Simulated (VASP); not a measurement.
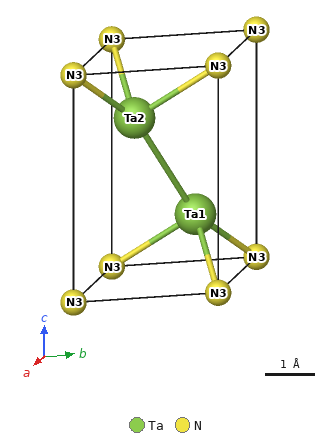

*The starting structure (ball-and-stick view of the cell of the calculation, seen slightly off an axis; atoms are numbered from 1 in the order of the input).*

Geometry relaxation of Ta$_{2}$N (part 1 of 3)

System: Ta$_{2}$N (3 atoms in the cell).
Method: Kohn-Sham DFT of a periodic cell, RPBE with D3, VASP PAW PBE potentials, recommended, no spin polarisation (VASP 6.6.1).

The structure derives from a Materials Project entry. It belongs to a series of runs on one base structure; here: dispersion = D3.

## OSZICAR
```
N       E                     dE             d eps       ncg     rms          rms(c)
DAV:   1     0.223079279601E+03    0.22308E+03   -0.16795E+04  2448   0.181E+03
DAV:   2    -0.262889855458E+02   -0.24937E+03   -0.24687E+03  2808   0.464E+02
DAV:   3    -0.359484682797E+02   -0.96595E+01   -0.94073E+01  3430   0.800E+01
DAV:   4    -0.360494921375E+02   -0.10102E+00   -0.10003E+00  3007   0.794E+00
DAV:   5    -0.360507156726E+02   -0.12235E-02   -0.12163E-02  3549   0.706E-01    0.259E+01
DAV:   6    -0.332101648128E+02    0.28406E+01   -0.21095E+01  3115   0.302E+01    0.124E+01
DAV:   7    -0.329090401453E+02    0.30112E+00   -0.20644E+00  2893   0.966E+00    0.658E+00
DAV:   8    -0.328596830575E+02    0.49357E-01   -0.27722E-01  2882   0.475E+00    0.451E-01
DAV:   9    -0.328559470371E+02    0.37360E-02   -0.42092E-02  3323   0.132E+00    0.242E-01
DAV:  10    -0.328557581956E+02    0.18884E-03   -0.89008E-03  3175   0.723E-01    0.946E-02
DAV:  11    -0.328555616144E+02    0.19658E-03   -0.20494E-03  2787   0.276E-01    0.336E-02
DAV:  12    -0.328555555663E+02    0.60481E-05   -0.17535E-04  3058   0.930E-02    0.717E-03
DAV:  13    -0.328555543427E+02    0.12236E-05   -0.63380E-06  3279   0.234E-02    0.378E-03
DAV:  14    -0.328555538095E+02    0.53320E-06   -0.39116E-06  3116   0.129E-02    0.207E-03
DAV:  15    -0.328555537618E+02    0.47708E-07   -0.46364E-07  2906   0.471E-03
   1 F= -.34553585E+02 E0= -.34546794E+02  d E =-.345536E+02
       N       E                     dE             d eps       ncg     rms          rms(c)
DAV:   1    -0.332942247181E+02   -0.43867E+00   -0.26137E+01  2449   0.613E+01    0.887E+00
DAV:   2    -0.327457550880E+02    0.54847E+00   -0.11203E+00  2455   0.107E+01    0.382E+00
DAV:   3    -0.325781017479E+02    0.16765E+00   -0.64441E-01  2648   0.802E+00    0.108E+00
DAV:   4    -0.325780093435E+02    0.92404E-04   -0.16347E-02  3330   0.114E+00    0.727E-01
DAV:   5    -0.325800853943E+02   -0.20761E-02   -0.10767E-02  2925   0.704E-01    0.215E-01
DAV:   6    -0.325790493288E+02    0.10361E-02   -0.57024E-03  2752   0.566E-01    0.801E-02
DAV:   7    -0.325790562553E+02   -0.69264E-05   -0.33855E-04  2853   0.159E-01    0.398E-02
DAV:   8    -0.325790503826E+02    0.58727E-05   -0.22425E-05  3175   0.335E-02    0.142E-02
DAV:   9    -0.325790484207E+02    0.19619E-05   -0.30136E-06  3243   0.132E-02    0.249E-03
DAV:  10    -0.325790482866E+02    0.13413E-06   -0.69144E-07  2473   0.629E-03    0.144E-03
DAV:  11    -0.325790483135E+02   -0.26940E-07   -0.64723E-08  1426   0.239E-03
   2 F= -.34470329E+02 E0= -.34464392E+02  d E =0.832567E-01
       N       E                     dE             d eps       ncg     rms          rms(c)
DAV:   1    -0.331660492055E+02   -0.58700E+00   -0.13165E+01  2449   0.453E+01    0.601E+00
DAV:   2    -0.328953729855E+02    0.27068E+00   -0.50653E-01  2449   0.708E+00    0.260E+00
DAV:   3    -0.328180370103E+02    0.77336E-01   -0.31455E-01  2648   0.531E+00    0.641E-01
DAV:   4    -0.328180220447E+02    0.14966E-04   -0.69113E-03  3370   0.723E-01    0.445E-01
DAV:   5    -0.328187508766E+02   -0.72883E-03   -0.32293E-03  2989   0.375E-01    0.117E-01
DAV:   6    -0.328185139723E+02    0.23690E-03   -0.13820E-03  2706   0.290E-01    0.403E-02
DAV:   7    -0.328185186410E+02   -0.46687E-05   -0.95786E-05  2918   0.786E-02    0.234E-02
DAV:   8    -0.328185166882E+02    0.19528E-05   -0.81597E-06  3245   0.196E-02    0.592E-03
DAV:   9    -0.328185171141E+02   -0.42585E-06   -0.68167E-07  3056   0.566E-03    0.195E-03
DAV:  10    -0.328185171613E+02   -0.47191E-07   -0.16494E-07  1514   0.301E-03
   3 F= -.34573643E+02 E0= -.34567120E+02  d E =-.200573E-01
       N       E                     dE             d eps       ncg     rms          rms(c)
DAV:   1    -0.328173836204E+02    0.11335E-02   -0.10309E-03  2465   0.391E-01    0.527E-02
DAV:   2    -0.328173620210E+02    0.21599E-04   -0.41734E-05  2479   0.642E-02    0.225E-02
DAV:   3    -0.328173565215E+02    0.54995E-05   -0.24861E-05  2679   0.477E-02    0.604E-03
DAV:   4    -0.328173567044E+02   -0.18283E-06   -0.58083E-07  3222   0.659E-03    0.409E-03
DAV:   5    -0.328173573658E+02   -0.66144E-06   -0.31656E-07  2122   0.377E-03    0.117E-03
DAV:   6    -0.328173574901E+02   -0.12433E-06   -0.13921E-07  1301   0.305E-03    0.311E-04
DAV:   7    -0.328173574703E+02    0.19786E-07   -0.33171E-08  1269   0.150E-03
   4 F= -.34573650E+02 E0= -.34567133E+02  d E =-.200648E-01
       N       E                     dE             d eps       ncg     rms          rms(c)
DAV:   1    -0.328097745026E+02    0.75830E-02   -0.13392E+00  2489   0.111E+01    0.319E-01
DAV:   2    -0.328178420862E+02   -0.80676E-02   -0.10551E-01  2845   0.299E+00    0.185E-01
DAV:   3    -0.328172365144E+02    0.60557E-03   -0.24482E-03  3322   0.428E-01    0.108E-01
DAV:   4    -0.328170625885E+02    0.17393E-03   -0.79017E-04  3163   0.210E-01    0.536E-02
DAV:   5    -0.328170608340E+02    0.17545E-05   -0.31708E-05  3099   0.543E-02    0.304E-02
DAV:   6    -0.328170610531E+02   -0.21914E-06   -0.20588E-05  3152   0.376E-02    0.429E-03
DAV:   7    -0.328170607012E+02    0.35195E-06   -0.29992E-06  2802   0.156E-02    0.127E-03
DAV:   8    -0.328170606617E+02    0.39423E-07   -0.22669E-07  2232   0.410E-03
   5 F= -.34577898E+02 E0= -.34571988E+02  d E =-.424762E-02
       N       E                     dE             d eps       ncg     rms          rms(c)
DAV:   1    -0.328167818223E+02    0.27888E-03   -0.45665E-03  2504   0.647E-01    0.186E-02
DAV:   2    -0.328168093157E+02   -0.27493E-04   -0.36163E-04  2910   0.175E-01    0.106E-02
DAV:   3    -0.328168073567E+02    0.19591E-05   -0.82722E-06  3277   0.251E-02    0.613E-03
DAV:   4    -0.328168068905E+02    0.46617E-06   -0.25672E-06  3188   0.120E-02    0.305E-03
DAV:   5    -0.328168069331E+02   -0.42575E-07   -0.92390E-08  1795   0.304E-03
   6 F= -.34577912E+02 E0= -.34572037E+02  d E =-.426209E-02
       N       E                     dE             d eps       ncg     rms          rms(c)
DAV:   1    -0.328244665942E+02   -0.76597E-02   -0.16733E-01  2448   0.366E+00    0.329E-01
DAV:   2    -0.328226392158E+02    0.18274E-02   -0.47391E-03  3354   0.575E-01    0.169E-01
DAV:   3    -0.328220099785E+02    0.62924E-03   -0.16040E-03  3367   0.311E-01    0.438E-02
DAV:   4    -0.328220059103E+02    0.40682E-05   -0.57529E-05  3231   0.674E-02    0.316E-02
DAV:   5    -0.328220051295E+02    0.78079E-06   -0.63056E-06  3113   0.193E-02    0.859E-03
DAV:   6    -0.328220046178E+02    0.51176E-06   -0.21037E-06  3330   0.108E-02    0.210E-03
DAV:   7    -0.328220045926E+02    0.25190E-07   -0.10799E-07  1556   0.303E-03
   7 F= -.34578655E+02 E0= -.34572910E+02  d E =-.742517E-03
       N       E                     dE             d eps       ncg     rms          rms(c)
DAV:   1    -0.328227196982E+02   -0.71508E-03   -0.36216E-03  2450   0.538E-01    0.484E-02
DAV:   2    -0.328226799827E+02    0.39715E-04   -0.10290E-04  3363   0.852E-02    0.248E-02
DAV:   3    -0.328226660953E+02    0.13887E-04   -0.34656E-05  3368   0.458E-02    0.641E-03
DAV:   4    -0.328226658183E+02    0.27705E-06   -0.12743E-06  3239   0.100E-02    0.463E-03
DAV:   5    -0.328226656338E+02    0.18447E-06   -0.12405E-07  1686   0.283E-03    0.119E-03
DAV:   6    -0.328226655730E+02    0.60818E-07   -0.35162E-08  1346   0.173E-03
   8 F= -.34578669E+02 E0= -.34572949E+02  d E =-.756378E-03
       N       E                     dE             d eps       ncg     rms          rms(c)
DAV:   1    -0.328156239719E+02    0.70417E-02   -0.11718E-01  2465   0.371E+00    0.464E-01
DAV:   2    -0.328137387423E+02    0.18852E-02   -0.43406E-03  2910   0.660E-01    0.204E-01
DAV:   3    -0.328131453712E+02    0.59337E-03   -0.20879E-03  2928   0.419E-01    0.510E-02
DAV:   4    -0.328131485116E+02   -0.31404E-05   -0.66977E-05  3358   0.681E-02    0.354E-02
DAV:   5    -0.328131567263E+02   -0.82146E-05   -0.85430E-06  3092   0.226E-02    0.820E-03
DAV:   6    -0.328131564186E+02    0.30765E-06   -0.63176E-06  2814   0.193E-02    0.194E-03
DAV:   7    -0.328131563298E+02    0.88852E-07   -0.22834E-07  2943   0.420E-03
   9 F= -.34578499E+02 E0= -.34572891E+02  d E =0.169423E-03
       N       E                     dE             d eps       ncg     rms          rms(c)
DAV:   1    -0.328201155076E+02   -0.69591E-02   -0.44228E-02  2465   0.229E+00    0.284E-01
DAV:   2    -0.328194051339E+02    0.71037E-03   -0.16369E-03  2905   0.406E-01    0.125E-01
DAV:   3    -0.328191756430E+02    0.22949E-03   -0.78700E-04  2916   0.257E-01    0.311E-02
DAV:   4    -0.328191747727E+02    0.87037E-06   -0.25171E-05  3388   0.417E-02    0.216E-02
DAV:   5    -0.328191731365E+02    0.16361E-05   -0.31298E-06  3060   0.137E-02    0.495E-03
DAV:   6    -0.328191722856E+02    0.85094E-06   -0.22873E-06  2828   0.116E-02    0.118E-03
DAV:   7    -0.328191723432E+02   -0.57617E-07   -0.74307E-08  1478   0.252E-03
  10 F= -.34578773E+02 E0= -.34573095E+02  d E =-.104158E-03
```

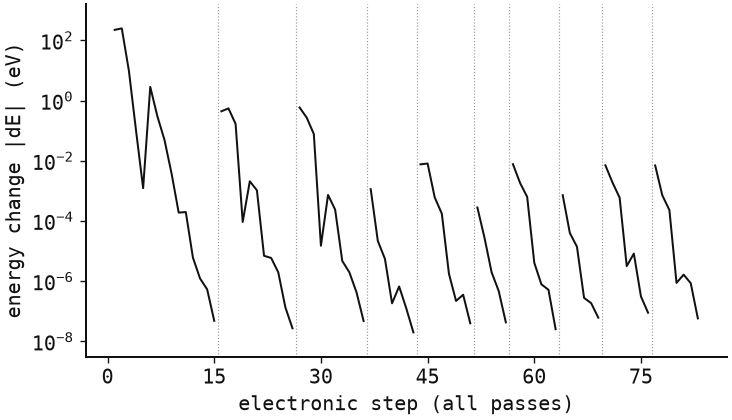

*Convergence of the self-consistent field: energy change |dE| against the electronic step. Each stretch between dotted lines is the SCF of one geometry step of a relaxation.*

The 10 ionic steps take 5 to 15 electronic steps each. The density is held fixed in the first few steps, and dE rises again when its update begins.

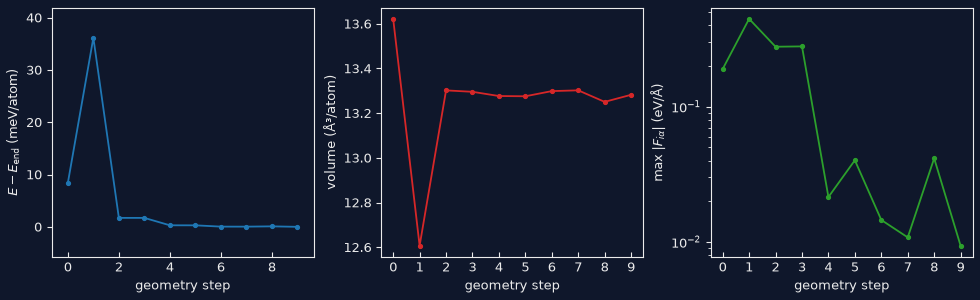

*Progress of the relaxation, step by step (steps are counted from 0).*

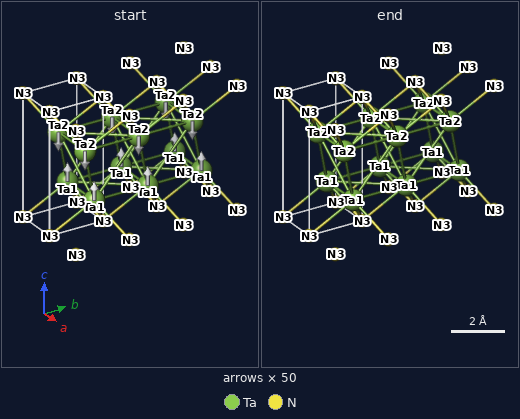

*Before (left) and after (right) the relaxation, at one scale (ball-and-stick view of the cell of the calculation, repeated 2 × 3 × 1, seen slightly off an axis). The white arrows give the displacements (without the part carried along by the change of the cell), magnified 50 times.*

The energy falls by 8.4 meV per atom in 9 geometry steps. Largest force component: 0.19 eV/Å at the start, 0.0094 eV/Å at the end. The largest moves relative to the cell, 0.016 Å, are those of Ta1 and Ta2. N stays in place. The volume changes by −2.5 %, with a = b 3.113 → 3.073 Å (−1.3 %), c 4.870 → 4.873 Å (+0.1 %). Among the contacts that change: Ta1–Ta1 3.113 → 3.073 Å, Ta1–Ta2 2.990 → 2.952 Å, Ta1–N3 2.184 → 2.174 Å. The space group stays P-3m1 (No. 164). (Atoms are counted from 1 in the order of the input.)

## Parts of OUTCAR
```
PREC = Accurate
   ENCUT = 600
   EDIFF = 1E-7
   ISMEAR = -1
   LREAL = F
   LASPH = T
   NELM = 100
   ISIF = 3
   GGA = RP
   IVDW = 11
   IBRION = 2
   NSW = 60
   EDIFFG = -0.01
 IVDW          = 11
 VDW_S6        =  1.00000000  s6, scaling of the dipole-dipole dispersion
 VDW_S8        =  0.51400000  s8, scaling of the dipole-quadrupole dispersion
 VDW_RADIUS    = 50.20216178  two-body interaction cutoff (in Angstroms)
 VDW_CNRADIUS  = 21.16708996  CN, coordination number cutoff (in Angstroms)

 ion  position               nearest neighbor table
   1  0.333  0.667  0.255-   3 2.18   3 2.18   3 2.18   2 2.99   2 2.99   2 2.99   2 3.06   2 3.06
                             2 3.06
   2  0.667  0.333  0.745-   3 2.18   3 2.18   3 2.18   1 2.99   1 2.99   1 2.99   1 3.06   1 3.06
                             1 3.06
   3  0.000  0.000  0.000-   1 2.18   2 2.18   1 2.18   2 2.18   2 2.18   1 2.18

  LATTYP: Found a hexagonal cell.
 ALAT       =     3.1128615060
 C/A-ratio  =     1.5644258476

  Lattice vectors:

 A1 = (   3.1128615060,   0.0000000000,   0.0000000000)
 A2 = (  -1.5564307530,   2.6958171426,   0.0000000000)
 A3 = (   0.0000000000,   0.0000000000,   4.8698410000)

Analysis of symmetry for initial positions (statically):
=====================================================================
 Subroutine PRICEL returns:
 Original cell was already a primitive cell.

 Routine SETGRP: Setting up the symmetry group for a
 hexagonal supercell.

 Subroutine GETGRP returns: Found 12 space group operations
 (whereof 12 operations were pure point group operations)
 out of a pool of 24 trial point group operations.

The static configuration has the point symmetry D_3d.

Analysis of symmetry for dynamics (positions and initial velocities):
=====================================================================
 Subroutine PRICEL returns:
 Original cell was already a primitive cell.

 Routine SETGRP: Setting up the symmetry group for a
 hexagonal supercell.

 Subroutine GETGRP returns: Found 12 space group operations
 (whereof 12 operations were pure point group operations)
 out of a pool of 24 trial point group operations.

The dynamic configuration has the point symmetry D_3d.

 Subroutine INISYM returns: Found 12 space group operations
 (whereof 12 operations are pure point group operations),
 and found     1 'primitive' translations

----------------------------------------------------------------------------------------

                                     Primitive cell

  volume of cell :      40.8663

  direct lattice vectors                    reciprocal lattice vectors
     3.112861506  0.000000000  0.000000000     0.321247829  0.185472520  0.000000000
    -1.556430753  2.695817143  0.000000000     0.000000000  0.370945041  0.000000000
     0.000000000  0.000000000  4.869841000     0.000000000  0.000000000  0.205345513

  length of vectors
     3.112861506  3.112861506  4.869841000     0.370945041  0.370945041  0.205345513

  position of ions in fractional coordinates (direct lattice)
     0.333333333  0.666666667  0.254711000
     0.666666667  0.333333333  0.745289000
     0.000000000  0.000000000  0.000000000

  ion indices of the primitive-cell ions
   primitive index   ion index
                 1           1
                 2           2
                 3           3

----------------------------------------------------------------------------------------

 KPOINTS: regular mesh

Automatic generation of k-mesh.
 Grid dimensions read from file:
 generate k-points for:   10   10    6

 Generating k-lattice:
```

Launch command: `mpirun -np 1 vasp_std > vasp.out`.
